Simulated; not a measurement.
Crystal: BaMg₂P₂, the input geometry of an electronic-structure calculation (not necessarily at equilibrium).

```cif
data_structure
_symmetry_space_group_name_H-M 'P-3m1'
_symmetry_Int_Tables_number 164
_cell_length_a 4.3743
_cell_length_b 4.3743
_cell_length_c 7.6267
_cell_angle_alpha 90.000
_cell_angle_beta 90.000
_cell_angle_gamma 120.000
_cell_volume 126.38
loop_
_atom_site_label
_atom_site_type_symbol
_atom_site_symmetry_multiplicity
_atom_site_Wyckoff_symbol
_atom_site_fract_x
_atom_site_fract_y
_atom_site_fract_z
_atom_site_occupancy
Ba1 Ba 1 a 0.00000 0.00000 0.00000 1
Mg1 Mg 2 d 0.66667 0.33333 0.37814 1
P1 P 2 d 0.66667 0.33333 0.72125 1
```

**What does its first Brillouin zone look like, and which path through it is standard?**

It has a primitive hexagonal lattice (hP; extended symbol hP2). The zone is a hexagonal prism in its combinatorial type: 8 faces (6 with 4 edges, 2 with 6 edges), 18 edges, 12 vertices. Path: Γ–M–K–Γ–A–L–H–A | L–M | H–K.

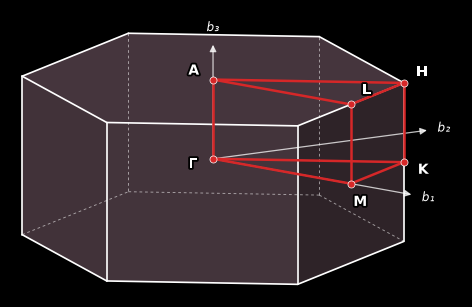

Labels and path follow the convention of Hinuma et al. (2017), as computed by seekpath; the arrows show the directions of the reciprocal primitive vectors b₁, b₂, b₃, in which coordinates are given; lengths include the factor 2π.

| point | k₁ | k₂ | k₃ | length of k (1/Å) |
| --- | --- | --- | --- | --- |
| Γ | 0 | 0 | 0 | 0.000 |
| A | 0 | 0 | 1/2 | 0.412 |
| K | 1/3 | 1/3 | 0 | 0.958 |
| H | 1/3 | 1/3 | 1/2 | 1.042 |
| M | 1/2 | 0 | 0 | 0.829 |
| L | 1/2 | 0 | 1/2 | 0.926 |

Time and hardware: a run of the LDA single point behind this (5 atoms in its input) took 6.9 s (wall time) on one thread (processor not recorded). The program was a development build.
